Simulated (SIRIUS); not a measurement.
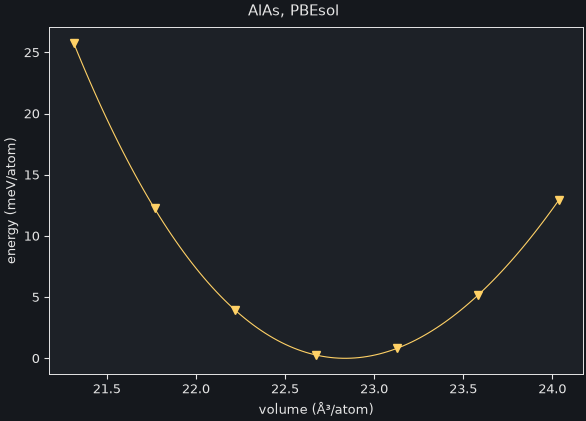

The figure shows the energy against volume for AlAs, space group F-43m (No. 216).

Structure:
```cif
data_structure
_symmetry_space_group_name_H-M 'P 1'
_symmetry_Int_Tables_number 1
_cell_length_a 4.0028
_cell_length_b 4.0028
_cell_length_c 4.0028
_cell_angle_alpha 60.000
_cell_angle_beta 60.000
_cell_angle_gamma 60.000
_cell_volume 45.35
loop_
_atom_site_label
_atom_site_type_symbol
_atom_site_fract_x
_atom_site_fract_y
_atom_site_fract_z
_atom_site_occupancy
As1 As 0.75000 0.75000 0.75000 1
Al1 Al 0.00000 0.00000 0.00000 1
```

Calculation (SIRIUS 7.10.0): plane-wave DFT, no spin polarisation; energies at scaled volumes of the given cell, shape and fractions fixed, counted from the fit's minimum, third-order Birch-Murnaghan fit. Level: PBEsol.

- k mesh: 8×8×8
- occupations: Fermi–Dirac
- smearing width: 0.05 eV
- potentials: dojo sr pbesol 0.4.1 standard
- wave cutoff: 1152 eV
- density cutoff: 4606 eV

This calculation gives: equilibrium volume 22.84 Å³/atom and bulk modulus 72.0 GPa.

Now Al is replaced by Ga on all its sites, which gives GaAs in the same structure. How do these quantities change?

The equilibrium volume falls from 22.84 to 22.68 Å³/atom (−0.7 %) and the bulk modulus falls from 72.0 to 68.8 GPa (−4.4 %).

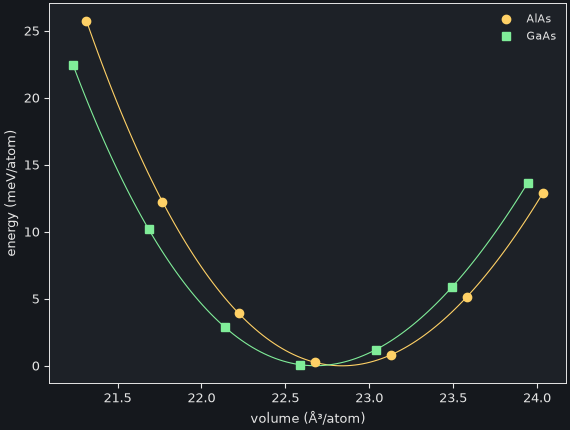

The two results together.

V0 and the bulk modulus come from third-order Birch–Murnaghan fits.

Two timed runs behind this (PBEsol equation of state; inputs of 2 atoms) took 5.2 min of wall time each, on one thread of Arm Neoverse V1 or Intel Xeon Platinum 8259CL (Skylake/Cascade Lake). The hosts were shared with other jobs, which can slow a run.
